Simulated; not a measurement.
HgS

```xyz
8
Lattice="5.6550 0.0000 0.0000 0.0000 5.6550 0.0000 0.0000 0.0000 5.6550" Properties=species:S:1:pos:R:3 pbc="T T T"
Hg    0.0000    0.0000    0.0000
Hg    2.8275    2.8275    0.0000
Hg    2.8275    0.0000    2.8275
Hg    0.0000    2.8275    2.8275
S     2.8275    0.0000    0.0000
S     0.0000    2.8275    0.0000
S     0.0000    0.0000    2.8275
S     2.8275    2.8275    2.8275
```

Space group Fm-3m; a structure from a database of computed crystals, not necessarily the ambient phase; computed pressure about −9 GPa in this cell.

These are results of Kohn-Sham DFT of a periodic cell, LDA, built-in PAW, not measurements.

Predict the valence pseudo-density and electron localisation function between the atoms.

Answer. Hg–S (2.83 Å): the density is about 0.27 e/Å³ at the midpoint; the ELF peaks at about 0.85 in the valence shell of S, 0.8 Å from its nucleus, and drops to about 0.20 between the two atoms.

Metal or insulator at this level of theory?

Answer. It has no gap at the Fermi level at this level of theory.

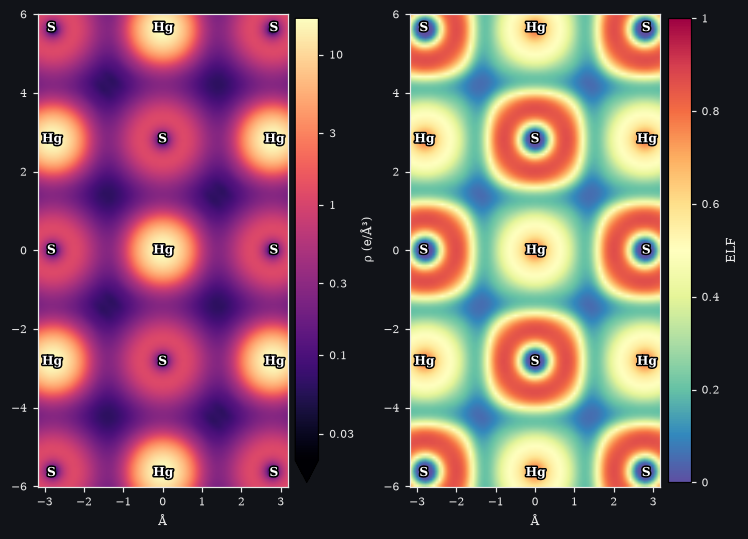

Computed valence pseudo-density and electron localisation function on the (100) plane of the conventional cell, in this order. 

Core electrons are frozen (PAW), and the valence fields are smoothed inside the atomic spheres.

A run of the LDA single point behind this (2 atoms in its input) took 1.4 s of wall time on one thread of Intel Xeon at 2.3 GHz, with a peak memory of 0.32 GiB. Launch command: `dft run input.yaml --threads 1 --pin off --max-ram 3584MiB --backend cpu --events-out ev --progress --plain --runs-dir out`. The host was shared, and the program was a development build.
